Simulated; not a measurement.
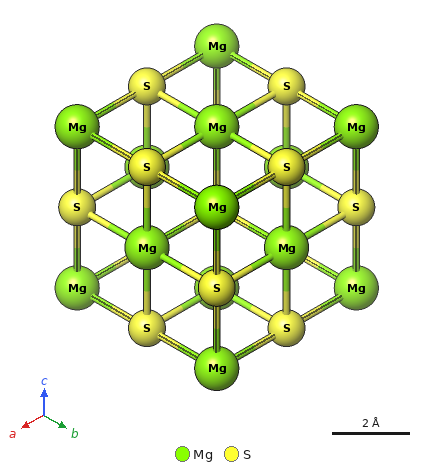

View along [111], drawn as a ball-and-stick model. The conventional unit cell is drawn as a box.

Size of the cell: a = 5.13 Å, b = 5.13 Å, c = 5.13 Å, α = 90.00°, β = 90.00°, γ = 90.00°.

The composition is MgS.

> What are the crystal system and the lattice centring?

Face-centred cubic.

> To which atoms is each S bonded?

Each S has six Mg in an octahedral arrangement at about 2.6 Å.

> How far does the bonding extend?

The bonds build a three-dimensional framework.

It derives from a structure based on an entry of the Crystallography Open Database. The cell was then strained or its atoms displaced on purpose. The program was used for an electronic-structure calculation on it.

Cost: the PBEsol single point behind this (2 atoms in its input) needed 1.1 s of wall time on one thread of Arm Neoverse V1, with a peak memory of 0.26 GiB. The host was shared with other jobs. The program was a development build.
